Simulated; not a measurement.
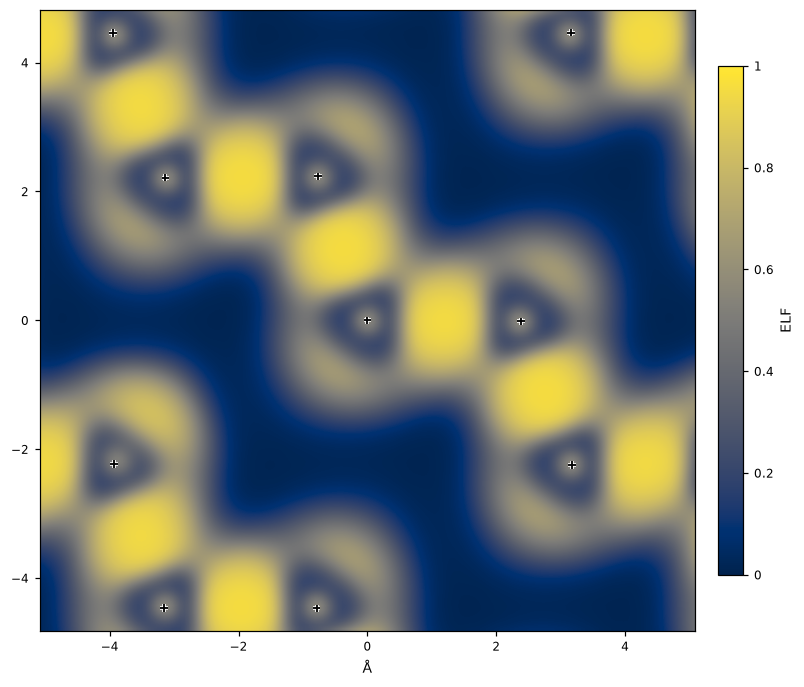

The electron localisation function on a plane through atoms (crosses mark nuclei in the plane).

Computed with an electronic-structure code, DFT PBE, scalar-relativistic, plane waves, PAW.

Candidates:
A. Al₁₇CdN₁₈ (cell charge −1, with a compensating background) (cell with a defect), a = 7.39 Å, b = 7.39 Å, c = 7.39 Å, α = 78.93°, β = 78.93°, γ = 78.93°. 
B. Si (cell with a defect), a = 9.47 Å, b = 9.47 Å, c = 9.47 Å, α = 109.47°, β = 109.47°, γ = 109.47°. The program warned that a starting moment wasn't kept; spin-polarised.
C. ZnGa₁₅P₁₆ (cell charge −1, with a compensating background) (cell with a defect), a = 9.54 Å, b = 9.54 Å, c = 9.54 Å, α = 109.47°, β = 109.47°, γ = 109.47°. 

**Which candidate gave the map?**

Candidate B: Si on the (100) plane of the calculation cell, which holds Si. Si–Si (2.36 Å): the ELF peaks at about 0.95 between the atoms.

Cost: 3 timed runs behind this (PBE relaxation; inputs of 31 to 36 atoms) needed 9.8 s to 3.1 min of wall time each, on 8 threads of Arm Neoverse V1. The hosts were shared with other jobs. The program was a development build.
